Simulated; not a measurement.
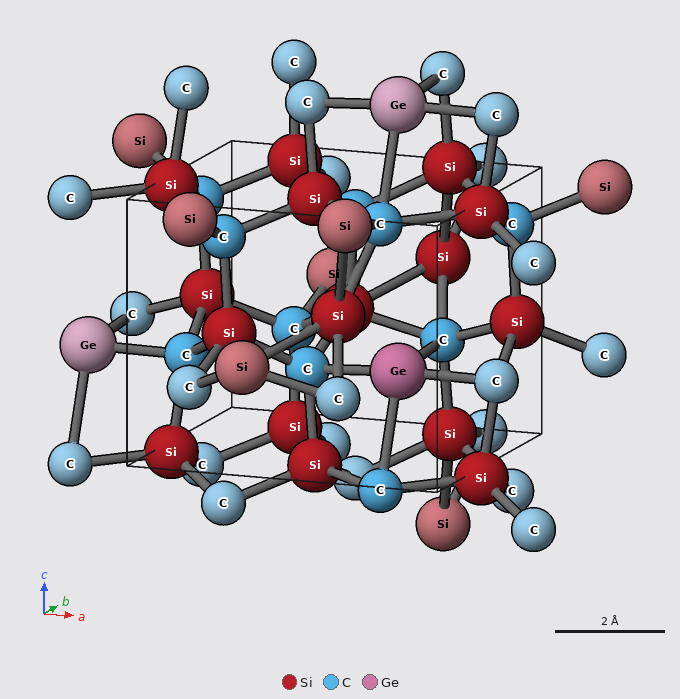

**Figure 1.** The structure as given in the input (ball-and-stick view of the cell of the calculation, seen slightly off an axis; neighbours outside the cell are drawn fainter).

## GeSi₈C₈: nudged elastic band (part 1 of 2)

- system: GeSi₈C₈ (defect cell, 17 atoms in the cell)
- method: DFT PBE, scalar-relativistic, plane waves, PAW, PAW set soft_1, no spin polarisation

The structure derives from an entry of the Crystallography Open Database. It belongs to a series of runs on one base structure; here: band between the two ends.

## Input
```yaml
crystal:
  lattice:
    - [-3.076, -5.327788, 0.0]
    - [4.614, -2.663894, 0.0]
    - [0.0, 0.0, 5.048]
  atoms:
    - { symbol: Si, position: [0.48535634, 0.35528535, -0.02683524] }
    - { symbol: Si, position: [0.47247261, 0.69939702, 0.48263693] }
    - { symbol: C, position: [0.44710361, 0.39905762, 0.32192957] }
    - { symbol: C, position: [0.50447987, 0.6862096, 0.8534728] }
    - { symbol: Si, position: [0.25387913, 0.85004358, -0.01631614] }
    - { symbol: Si, position: [0.26728315, 0.1828062, 0.48479181] }
    - { symbol: C, position: [0.24271836, 0.87529818, 0.34681352] }
    - { symbol: C, position: [0.25176903, 0.17527741, 0.84689863] }
    - { symbol: Si, position: [0.02332511, 0.35361923, -0.02195925] }
    - { symbol: Si, position: [0.02390147, 0.69370872, 0.49059884] }
    - { symbol: C, position: [0.06039482, 0.3862098, 0.33882154] }
    - { symbol: C, position: [0.01014438, 0.68200476, 0.85622522] }
    - { symbol: Si, position: [0.76317043, 0.82086476, 0.0160027] }
    - { symbol: Si, position: [0.66516991, 0.04731697, 0.61799457] }
    - { symbol: C, position: [0.75387369, 0.78025822, 0.37541416] }
    - { symbol: C, position: [0.75885474, 0.171301, 0.94573139] }
    - { symbol: Ge, position: [0.75765483, 0.34702049, 0.35412905] }
basis:
  ecutwfc: 420.0
kpoints:
  mp_grid: { grid: [2, 3, 3] }
hamiltonian:
  xc: pbe
  pseudopotentials: { kind: paw, paw: { folder: soft_1 } }
scf:
  occupations: { method: gaussian, width: 0.02 }
  lower_state_search: "off"
neb:
  images: 6
  f_tol: 0.05
  max_iterations: 20
  order_check: false
  climbing: immediate
  final_atoms:
    - { symbol: Si, position: [0.47613341, 0.3070665, -0.00906876] }
    - { symbol: Si, position: [0.47662891, 0.6469778, 0.47833802] }
    - { symbol: C, position: [0.48990652, 0.31863204, 0.35656777] }
    - { symbol: C, position: [0.43977288, 0.61454214, 0.8391507] }
    - { symbol: Si, position: [0.23266493, 0.81787841, -0.01495898] }
    - { symbol: Si, position: [0.24616035, 0.1505922, 0.48396614] }
    - { symbol: C, position: [0.24826438, 0.82537883, 0.34712305] }
    - { symbol: C, position: [0.25743962, 0.12536743, 0.84707626] }
    - { symbol: Si, position: [0.02755544, 0.30111707, -0.01705931] }
    - { symbol: Si, position: [0.01471174, 0.64530125, 0.47340177] }
    - { symbol: C, position: [-0.00450593, 0.31438521, 0.35373093] }
    - { symbol: C, position: [0.05308634, 0.60141584, 0.82209321] }
    - { symbol: Si, position: [0.83490792, 0.9532988, 0.11814365] }
    - { symbol: Si, position: [0.7368297, 0.17960909, 0.51632821] }
    - { symbol: C, position: [0.74117794, 0.8292252, 0.44598723] }
    - { symbol: C, position: [0.74610029, 0.22044043, 0.87563961] }
    - { symbol: Ge, position: [0.74251355, 0.65361353, 0.85421141] }
```

Launch command:
```bash
dft run input.yaml --threads 1 --pin off --max-ram 3072MiB --backend cpu --events-out ev --progress --plain --runs-dir out
```

## Log
```
Warning: neb: disabling space-group detection — the band's intermediate images generally break the endpoint symmetry, so no spatial operation reduces the k-mesh or symmetrises the density, except that a semilocal band can use its path's symmetry ahead of convergence; time reversal is kept, so that k and −k are solved as one point where they differ and the mesh holds both, and exact exchange and, on two spinor components, a DFT+U term hold to it where the run has them: on two components no moment then forms, and a state that bears one, which a typed moment (crystal.atoms[].spin; refused beside efield: under a hybrid functional) reaches, can lie lower, under hf by electronvolts; crystal.symmetry.detect: false (a key that needs symmetry detection or time reversal refuses this as the deck is read) with time_reversal: false beside it drops time reversal too
Engine: dft, aarch64-unknown-linux-gnu
Pseudopotentials: kind: paw
Pseudopotential: Si, paw, valence charge 4, recommended cutoff 420 eV (normal), [file]
Pseudopotential: C, paw, valence charge 4, recommended cutoff 420 eV (normal), [file]
Pseudopotential: Ge, paw, valence charge 14, recommended cutoff 420 eV (normal), [file]
Functional definition: PBE
  parameter kappa = 0.804
  parameter beta = 0.06672455060314922
  exchange = pbe_x(kappa = kappa, mu = beta*pi^2/3)
  correlation = pbe_c(beta = beta)
NEB image 0
Crystal: 17 atoms, lattice volume = 165.456 Å³
Basis set: ecut = 420 eV, 3225 PW (Γ), exchange–correlation on 90×72×72 points (8 copies of the dense FFT grid, shifted against one another)
Bands: 56, of which v1, the nominal top of the filled ones, is band 39 counted from 1 (38 counted from 0)
Symmetry: 1 space group operations
k-points: 10 of 18 (time reversal used)
Non-local potential: Si, projectors of the file, l = 0: 2, l = 1: 2, l = 2: 1
Non-local potential: C, projectors of the file, l = 0: 2, l = 1: 2, l = 2: 1
Non-local potential: Ge, projectors of the file, l = 0: 2, l = 1: 2, l = 2: 3, l = 3: 1
PAW form: soft (Blöchl's): semilocal exchange-correlation on the pseudo side does not see the compensation charge
PAW one-centre angular grid: Si, 110 points (default); XC on 64 Gauss nodes
PAW one-centre angular grid: C, 110 points (default); XC on 64 Gauss nodes
PAW one-centre angular grid: Ge, 590 points (default); XC on 64 Gauss nodes
Initial density: superposition of atomic densities (chi_scale 0.1, normalization cell, long waves kept (reshape's long-wave potential 0.07 eV rms))
Initial wavefunctions: pseudopotential atomic-orbital guess
Functional: x = pbe(κ = 0.804, μ = 0.2195149727645171), c = pbe(β = 0.06672455060314922)
SCF iter   1: F=—  HF=-11393.563094 eV  |F-HF|=—  |Δ(HF+E_count)|=         —  Δρ=1.43e-1  dr2=4.13e1  ethr=3.10e-3  ⟨swp⟩=6.6  Hψ=2641  notcnv=0  defer=40
preconditioner: auto → Resta (q_TF=auto, 2.407 Å⁻¹)  ε∞=4.0  [insulator: Δε(μ)=0.176 eV  Ē_g=14.756 eV  σ=0.020 eV  W_gap=1.00  n_scr=38 (ndim 8)  ℏωp=25.5 eV  f_vac=0.000  D(μ)=0.00/eV (n_scr^D=0)  ε∞_Penn≈4.0]
SCF iter   2: F=—  HF=-11381.776434 eV  |F-HF|=—  |Δ(HF+E_count)|=    1.18e1  Δρ=4.61e-2  dr2=3.25e0  ethr=3.10e-3  ⟨swp⟩=4.0  Hψ=1233  notcnv=0  defer=97
SCF iter   3: F=—  HF=-11380.996400 eV  |F-HF|=—  |Δ(HF+E_count)|=   7.80e-1  Δρ=1.85e-2  dr2=3.96e-1  ethr=3.10e-3  ⟨swp⟩=2.5  Hψ=858  notcnv=0  defer=97
SCF iter   4: F=—  HF=-11380.953944 eV  |F-HF|=—  |Δ(HF+E_count)|=   4.25e-2  Δρ=3.54e-3  dr2=2.92e-2  ethr=5.07e-4  ⟨swp⟩=3.5  Hψ=936  notcnv=0  defer=97
SCF iter   5: F=—  HF=-11380.947827 eV  |F-HF|=—  |Δ(HF+E_count)|=   6.12e-3  Δρ=1.18e-3  dr2=2.02e-3  ethr=3.74e-5  ⟨swp⟩=2.9  Hψ=1023  notcnv=0  defer=97
SCF iter   6: F=—  HF=-11380.949289 eV  |F-HF|=—  |Δ(HF+E_count)|=   1.46e-3  Δρ=3.61e-4  dr2=2.09e-4  ethr=2.59e-6  ⟨swp⟩=2.0  Hψ=925  notcnv=0  defer=97
SCF iter   7: F=—  HF=-11380.949264 eV  |F-HF|=—  |Δ(HF+E_count)|=   2.51e-5  Δρ=1.28e-4  dr2=2.71e-5  ethr=2.68e-7  ⟨swp⟩=2.0  Hψ=854  notcnv=0  defer=97
SCF iter   8: F=—  HF=-11380.949310 eV  |F-HF|=—  |Δ(HF+E_count)|=   4.63e-5  Δρ=3.87e-5  dr2=2.41e-6  ethr=3.47e-8  ⟨swp⟩=2.0  Hψ=929  notcnv=0  defer=97
SCF iter   9: F=—  HF=-11380.949312 eV  |F-HF|=—  |Δ(HF+E_count)|=   1.74e-6  Δρ=1.20e-5  dr2=2.59e-7  ethr=3.10e-9  ⟨swp⟩=2.0  Hψ=854  notcnv=0  defer=97
SCF iter  10: F=-11380.949312 eV  HF=-11380.949312 eV  |F-HF|=2.83e-9  |Δ(HF+E_count)|=   1.36e-7  Δρ=3.84e-6  dr2=2.60e-8  ethr=1.28e-10  ⟨swp⟩=5.0  Hψ=1939  notcnv=0
SCF 1 converged in 10 iterations: F = -11380.949312 eV  dr2 = 2.60e-8
  greatest PAW one-centre occupation: 0.998 electrons in one spin orbital (limit 2), on the Ge atom at site 16 (counted from 0), in its partial waves of l = 2
NSCF: frozen V_eff on 10 k-points
NEB image 7
SCF iter   1: F=—  HF=-11393.563651 eV  |F-HF|=—  |Δ(HF+E_count)|=         —  Δρ=1.43e-1  dr2=4.13e1  ethr=3.10e-3  ⟨swp⟩=6.6  Hψ=2639  notcnv=0  defer=40
preconditioner: auto → Resta (q_TF=auto, 2.407 Å⁻¹)  ε∞=4.0  [insulator: Δε(μ)=0.180 eV  Ē_g=14.756 eV  σ=0.020 eV  W_gap=1.00  n_scr=38 (ndim 8)  ℏωp=25.5 eV  f_vac=0.000  D(μ)=0.00/eV (n_scr^D=0)  ε∞_Penn≈4.0]
SCF iter   2: F=—  HF=-11381.776799 eV  |F-HF|=—  |Δ(HF+E_count)|=    1.18e1  Δρ=4.61e-2  dr2=3.25e0  ethr=3.10e-3  ⟨swp⟩=4.0  Hψ=1234  notcnv=0  defer=97
SCF iter   3: F=—  HF=-11380.996348 eV  |F-HF|=—  |Δ(HF+E_count)|=   7.80e-1  Δρ=1.85e-2  dr2=3.96e-1  ethr=3.10e-3  ⟨swp⟩=2.5  Hψ=828  notcnv=0  defer=97
SCF iter   4: F=—  HF=-11380.953907 eV  |F-HF|=—  |Δ(HF+E_count)|=   4.24e-2  Δρ=3.54e-3  dr2=2.91e-2  ethr=5.08e-4  ⟨swp⟩=3.6  Hψ=937  notcnv=0  defer=97
SCF iter   5: F=—  HF=-11380.947880 eV  |F-HF|=—  |Δ(HF+E_count)|=   6.03e-3  Δρ=1.18e-3  dr2=2.02e-3  ethr=3.73e-5  ⟨swp⟩=2.9  Hψ=1043  notcnv=0  defer=97
SCF iter   6: F=—  HF=-11380.949349 eV  |F-HF|=—  |Δ(HF+E_count)|=   1.47e-3  Δρ=3.60e-4  dr2=2.08e-4  ethr=2.60e-6  ⟨swp⟩=2.0  Hψ=925  notcnv=0  defer=97
SCF iter   7: F=—  HF=-11380.949327 eV  |F-HF|=—  |Δ(HF+E_count)|=   2.19e-5  Δρ=1.28e-4  dr2=2.73e-5  ethr=2.67e-7  ⟨swp⟩=2.0  Hψ=854  notcnv=0  defer=97
SCF iter   8: F=—  HF=-11380.949312 eV  |F-HF|=—  |Δ(HF+E_count)|=   1.51e-5  Δρ=3.88e-5  dr2=2.44e-6  ethr=3.51e-8  ⟨swp⟩=2.0  Hψ=918  notcnv=0  defer=97
SCF iter   9: F=—  HF=-11380.949314 eV  |F-HF|=—  |Δ(HF+E_count)|=   1.76e-6  Δρ=1.20e-5  dr2=2.64e-7  ethr=3.12e-9  ⟨swp⟩=2.0  Hψ=854  notcnv=0  defer=97
SCF iter  10: F=-11380.949314 eV  HF=-11380.949314 eV  |F-HF|=3.23e-9  |Δ(HF+E_count)|=   1.34e-7  Δρ=3.86e-6  dr2=2.60e-8  ethr=1.28e-10  ⟨swp⟩=5.0  Hψ=1936  notcnv=0
SCF 2 converged in 10 iterations: F = -11380.949314 eV  dr2 = 2.60e-8
NSCF: frozen V_eff on 10 k-points
NEB end point (image 0): max|allowed force component| = 1.261e-2 eV/Å (the criterion of neb.relax_end_points is 1.000e-2)
NEB end point (image 7): max|allowed force component| = 9.845e-3 eV/Å (the criterion of neb.relax_end_points is 1.000e-2)
NEB image 1
SCF iter   1: F=—  HF=-11392.388225 eV  |F-HF|=—  |Δ(HF+E_count)|=         —  Δρ=1.44e-1  dr2=4.16e1  ethr=3.10e-3  ⟨swp⟩=6.6  Hψ=2669  notcnv=0  defer=43
[...]
preconditioner: auto → Resta (q_TF=auto, 2.407 Å⁻¹)  ε∞=4.0  [insulator: Δε(μ)=0.240 eV  Ē_g=14.795 eV  σ=0.020 eV  W_gap=1.00  n_scr=38 (ndim 8)  ℏωp=25.5 eV  f_vac=0.000  D(μ)=0.00/eV (n_scr^D=0)  ε∞_Penn≈4.0]
  greatest PAW one-centre occupation: 0.999 electrons in one spin orbital (limit 2), on the Ge atom at site 16 (counted from 0), in its partial waves of l = 2
NEB image 2
preconditioner: auto → Kerker (q_TF=auto, 2.407 Å⁻¹)  [metal: Δε(μ)=0.011 eV  Ē_g=12.574 eV  σ=0.020 eV  W_gap=0.28  n_scr=38 (ndim 8)  ℏωp=23.8 eV  f_vac=0.000  D(μ)=16.63/eV (n_scr^D=216)]
preconditioner: auto → Resta (q_TF=auto, 2.407 Å⁻¹)  ε∞=4.9  [insulator: Δε(μ)=0.070 eV  Ē_g=12.073 eV  σ=0.020 eV  W_gap=0.99  n_scr=38 (ndim 8)  ℏωp=23.8 eV  f_vac=0.000  D(μ)=0.66/eV (n_scr^D=0)  ε∞_Penn≈4.9]
NEB image 3
preconditioner: auto → Resta (q_TF=auto, 2.407 Å⁻¹)  ε∞=4.6  [insulator: Δε(μ)=0.020 eV  Ē_g=12.479 eV  σ=0.020 eV  W_gap=0.51  n_scr=38 (ndim 8)  ℏωp=23.8 eV  f_vac=0.000  D(μ)=10.12/eV (n_scr^D=98)  ε∞_Penn≈4.6]
preconditioner: auto → Kerker (q_TF=auto, 2.407 Å⁻¹)  [metal: Δε(μ)=0.012 eV  Ē_g=11.899 eV  σ=0.020 eV  W_gap=0.33  n_scr=38 (ndim 8)  ℏωp=23.8 eV  f_vac=0.000  D(μ)=12.17/eV (n_scr^D=136)]
NEB image 4
preconditioner: auto → Resta (q_TF=auto, 2.407 Å⁻¹)  ε∞=4.6  [insulator: Δε(μ)=0.033 eV  Ē_g=12.494 eV  σ=0.020 eV  W_gap=0.75  n_scr=38 (ndim 8)  ℏωp=23.8 eV  f_vac=0.000  D(μ)=8.58/eV (n_scr^D=80)  ε∞_Penn≈4.6]
NEB image 5
preconditioner: auto → Resta (q_TF=auto, 2.407 Å⁻¹)  ε∞=4.6  [insulator: Δε(μ)=0.144 eV  Ē_g=12.624 eV  σ=0.020 eV  W_gap=0.57  n_scr=38 (ndim 8)  ℏωp=23.8 eV  f_vac=0.000  D(μ)=8.09/eV (n_scr^D=80)  ε∞_Penn≈4.6]
NEB image 6
preconditioner: auto → Resta (q_TF=auto, 2.407 Å⁻¹)  ε∞=4.0  [insulator: Δε(μ)=0.064 eV  Ē_g=14.816 eV  σ=0.020 eV  W_gap=0.50  n_scr=38 (ndim 8)  ℏωp=25.5 eV  f_vac=0.000  D(μ)=6.28/eV (n_scr^D=44)  ε∞_Penn≈4.0]
NEB iter   1: max|band force component| = 7.573e0 eV/Å  barrier→ = 6.7612 eV  barrier← = 6.7612 eV  CI = image 4  Δτ_max = 0.1928 Å  (80 SCF iters)
NEB image 1
Initial density: handed on by an earlier stage of this run
Initial wavefunctions: those handed on with the density
preconditioner: auto → Resta (q_TF=auto, 2.407 Å⁻¹)  ε∞=4.3  [insulator: Δε(μ)=0.083 eV  Ē_g=14.097 eV  σ=0.020 eV  W_gap=0.73  n_scr=38 (ndim 8)  ℏωp=25.5 eV  f_vac=0.000  D(μ)=9.97/eV (n_scr^D=94)  ε∞_Penn≈4.3]
NEB image 2
preconditioner: auto → Kerker (q_TF=auto, 2.407 Å⁻¹)  [metal: Δε(μ)=0.004 eV  Ē_g=11.827 eV  σ=0.020 eV  W_gap=0.11  n_scr=38 (ndim 8)  ℏωp=23.8 eV  f_vac=0.000  D(μ)=14.94/eV (n_scr^D=178)]
NEB image 3
preconditioner: auto → Resta (q_TF=auto, 2.407 Å⁻¹)  ε∞=5.1  [insulator: Δε(μ)=0.086 eV  Ē_g=11.758 eV  σ=0.020 eV  W_gap=1.00  n_scr=38 (ndim 8)  ℏωp=23.8 eV  f_vac=0.000  D(μ)=0.12/eV (n_scr^D=0)  ε∞_Penn≈5.1]
NEB image 4
preconditioner: auto → Resta (q_TF=auto, 2.407 Å⁻¹)  ε∞=5.1  [insulator: Δε(μ)=0.036 eV  Ē_g=11.730 eV  σ=0.020 eV  W_gap=0.79  n_scr=38 (ndim 8)  ℏωp=23.8 eV  f_vac=0.000  D(μ)=7.23/eV (n_scr^D=64)  ε∞_Penn≈5.1]
NEB image 5
preconditioner: auto → Resta (q_TF=auto, 2.407 Å⁻¹)  ε∞=5.1  [insulator: Δε(μ)=0.127 eV  Ē_g=11.824 eV  σ=0.020 eV  W_gap=0.50  n_scr=38 (ndim 8)  ℏωp=23.8 eV  f_vac=0.000  D(μ)=6.27/eV (n_scr^D=44)  ε∞_Penn≈5.1]
NEB image 6
preconditioner: auto → Resta (q_TF=auto, 2.407 Å⁻¹)  ε∞=5.0  [insulator: Δε(μ)=0.114 eV  Ē_g=11.896 eV  σ=0.020 eV  W_gap=0.50  n_scr=38 (ndim 8)  ℏωp=23.8 eV  f_vac=0.000  D(μ)=6.27/eV (n_scr^D=44)  ε∞_Penn≈5.0]
NEB iter   2: max|band force component| = 3.765e0 eV/Å  barrier→ = 4.6343 eV  barrier← = 4.6344 eV  CI = image 4  Δτ_max = 0.1948 Å  (48 SCF iters)
[... from here on the SCF iterations and repeated set-up lines of each step are left out, up to the last step ...]
NEB image 1
NEB image 2
NEB image 3
NEB image 4
NEB image 5
NEB image 6
NEB iter   3: max|band force component| = 2.122e0 eV/Å  barrier→ = 2.9487 eV  barrier← = 2.9488 eV  CI = image 4  Δτ_max = 0.1941 Å  (48 SCF iters)
NEB image 1
NEB image 2
NEB image 3
NEB image 4
NEB image 5
NEB image 6
NEB iter   4: max|band force component| = 2.628e0 eV/Å  barrier→ = 2.3510 eV  barrier← = 2.3510 eV  CI = image 4  Δτ_max = 0.0985 Å  (46 SCF iters)
NEB image 1
NEB image 2
NEB image 3
NEB image 4
NEB image 5
NEB image 6
NEB iter   5: max|band force component| = 1.199e0 eV/Å  barrier→ = 2.2068 eV  barrier← = 2.2068 eV  CI = image 4  Δτ_max = 0.1007 Å  (42 SCF iters)
NEB image 1
NEB image 2
NEB image 3
NEB image 4
NEB image 5
NEB image 6
NEB iter   6: max|band force component| = 6.571e-1 eV/Å  barrier→ = 2.1706 eV  barrier← = 2.1706 eV  CI = image 4  Δτ_max = 0.0515 Å  (44 SCF iters)
NEB image 1
NEB image 2
NEB image 3
NEB image 4
NEB image 5
NEB image 6
NEB iter   7: max|band force component| = 3.393e-1 eV/Å  barrier→ = 2.1455 eV  barrier← = 2.1455 eV  CI = image 4  Δτ_max = 0.0989 Å  (40 SCF iters)
NEB image 1
NEB image 2
NEB image 3
NEB image 4
NEB image 5
NEB image 6
NEB iter   8: max|band force component| = 7.332e-1 eV/Å  barrier→ = 2.1233 eV  barrier← = 2.1233 eV  CI = image 4  Δτ_max = 0.0503 Å  (41 SCF iters)
NEB image 1
NEB image 2
NEB image 3
NEB image 4
NEB image 5
NEB image 6
NEB iter   9: max|band force component| = 3.394e-1 eV/Å  barrier→ = 2.0985 eV  barrier← = 2.0986 eV  CI = image 4  Δτ_max = 0.0875 Å  (38 SCF iters)
NEB image 1
NEB image 2
NEB image 3
NEB image 4
NEB image 5
NEB image 6
NEB iter  10: max|band force component| = 3.513e-1 eV/Å  barrier→ = 2.0568 eV  barrier← = 2.0568 eV  CI = image 4  Δτ_max = 0.0440 Å  (40 SCF iters)
NEB image 1
NEB image 2
NEB image 3
NEB image 4
NEB image 5
NEB image 6
NEB iter  11: max|band force component| = 3.783e-1 eV/Å  barrier→ = 2.0362 eV  barrier← = 2.0362 eV  CI = image 4  Δτ_max = 0.0435 Å  (37 SCF iters)
NEB image 1
NEB image 2
NEB image 3
NEB image 4
NEB image 5
NEB image 6
NEB iter  12: max|band force component| = 2.498e-1 eV/Å  barrier→ = 2.0308 eV  barrier← = 2.0308 eV  CI = image 4  Δτ_max = 0.0436 Å  (35 SCF iters)
NEB image 1
NEB image 2
NEB image 3
NEB image 4
NEB image 5
NEB image 6
NEB iter  13: max|band force component| = 2.053e-1 eV/Å  barrier→ = 2.0295 eV  barrier← = 2.0295 eV  CI = image 4  Δτ_max = 0.0440 Å  (35 SCF iters)
NEB image 1
NEB image 2
NEB image 3
NEB image 4
NEB image 5
NEB image 6
NEB iter  14: max|band force component| = 1.724e-1 eV/Å  barrier→ = 2.0282 eV  barrier← = 2.0282 eV  CI = image 4  Δτ_max = 0.0437 Å  (32 SCF iters)
NEB image 1
NEB image 2
NEB image 3
NEB image 4
NEB image 5
NEB image 6
NEB iter  15: max|band force component| = 8.861e-2 eV/Å  barrier→ = 2.0277 eV  barrier← = 2.0277 eV  CI = image 4  Δτ_max = 0.0439 Å  (29 SCF iters)
NEB image 1
NEB image 2
NEB image 3
NEB image 4
NEB image 5
NEB image 6
NEB iter  16: max|band force component| = 6.026e-2 eV/Å  barrier→ = 2.0276 eV  barrier← = 2.0276 eV  CI = image 4  Δτ_max = 0.0060 Å  (29 SCF iters)
NEB image 1
preconditioner: auto → Resta (q_TF=auto, 2.407 Å⁻¹)  ε∞=4.3  [insulator: Δε(μ)=0.024 eV  Ē_g=14.076 eV  σ=0.020 eV  W_gap=0.61  n_scr=38 (ndim 8)  ℏωp=25.5 eV  f_vac=0.000  D(μ)=9.33/eV (n_scr^D=86)  ε∞_Penn≈4.3]
NEB image 2
preconditioner: auto → Resta (q_TF=auto, 2.407 Å⁻¹)  ε∞=5.0  [insulator: Δε(μ)=0.152 eV  Ē_g=11.856 eV  σ=0.020 eV  W_gap=0.50  n_scr=38 (ndim 8)  ℏωp=23.8 eV  f_vac=0.000  D(μ)=6.27/eV (n_scr^D=44)  ε∞_Penn≈5.0]
NEB image 3
NEB image 4
preconditioner: auto → Resta (q_TF=auto, 2.407 Å⁻¹)  ε∞=5.0  [insulator: Δε(μ)=0.154 eV  Ē_g=11.851 eV  σ=0.020 eV  W_gap=0.50  n_scr=38 (ndim 8)  ℏωp=23.8 eV  f_vac=0.000  D(μ)=6.27/eV (n_scr^D=44)  ε∞_Penn≈5.0]
NEB image 5
preconditioner: auto → Resta (q_TF=auto, 2.407 Å⁻¹)  ε∞=5.0  [insulator: Δε(μ)=0.136 eV  Ē_g=11.934 eV  σ=0.020 eV  W_gap=0.51  n_scr=38 (ndim 8)  ℏωp=23.8 eV  f_vac=0.000  D(μ)=6.84/eV (n_scr^D=60)  ε∞_Penn≈5.0]
NEB image 6
preconditioner: auto → Resta (q_TF=auto, 2.407 Å⁻¹)  ε∞=5.0  [insulator: Δε(μ)=0.079 eV  Ē_g=11.921 eV  σ=0.020 eV  W_gap=0.53  n_scr=38 (ndim 8)  ℏωp=23.8 eV  f_vac=0.000  D(μ)=7.41/eV (n_scr^D=64)  ε∞_Penn≈5.0]
NEB image 1
NSCF: frozen V_eff on 10 k-points
NEB image 2
NSCF: frozen V_eff on 10 k-points
NEB image 3
NSCF: frozen V_eff on 10 k-points
NEB image 5
NSCF: frozen V_eff on 10 k-points
NEB image 6
NSCF: frozen V_eff on 10 k-points
NEB image 4
NSCF: frozen V_eff on 10 k-points
the band table was solved once a step of the walk had ended and its energy, with any forces and stress, was formed, with the checks that follow a solve (2588 applications of the Hamiltonian). They found nothing against the state; the energy, forces and stress were not computed again (output.eigenvalues in the input reference)
NEB iter  17: max|band force component| = 3.144e-2 eV/Å  barrier→ = 2.0276 eV  barrier← = 2.0276 eV  CI = image 4  Δτ_max = 0.0000 Å  (23 SCF iters)
```

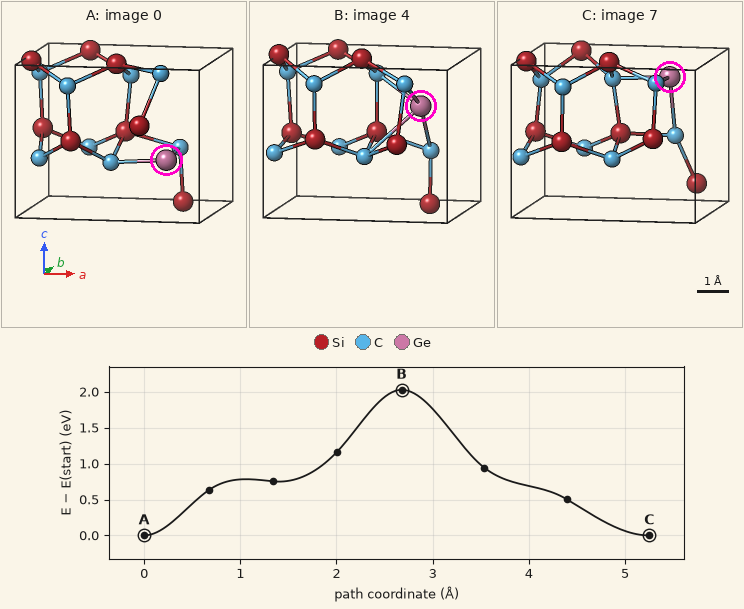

**Figure 2.** Images of the last band (counted from 0; ball-and-stick, simulation cell, seen slightly off an axis), with the moving atom and its periodic copies ringed, above the energy along the path; the line is a cubic interpolation that uses the forces. The highest image is number 4, 2.028 eV above the start and 2.028 eV above the end (the climbing image); start and end have the same energy. The path is 5.25 Å long, and Ge17 moves most (3.01 Å). The band converged in 17 iterations.

Timing: the PBE path search behind this (17 atoms in its input) took 19 min on one thread of Arm Neoverse V1, with a peak memory of 0.66 GiB. The host was shared, so the time is rough. The program was a development build.
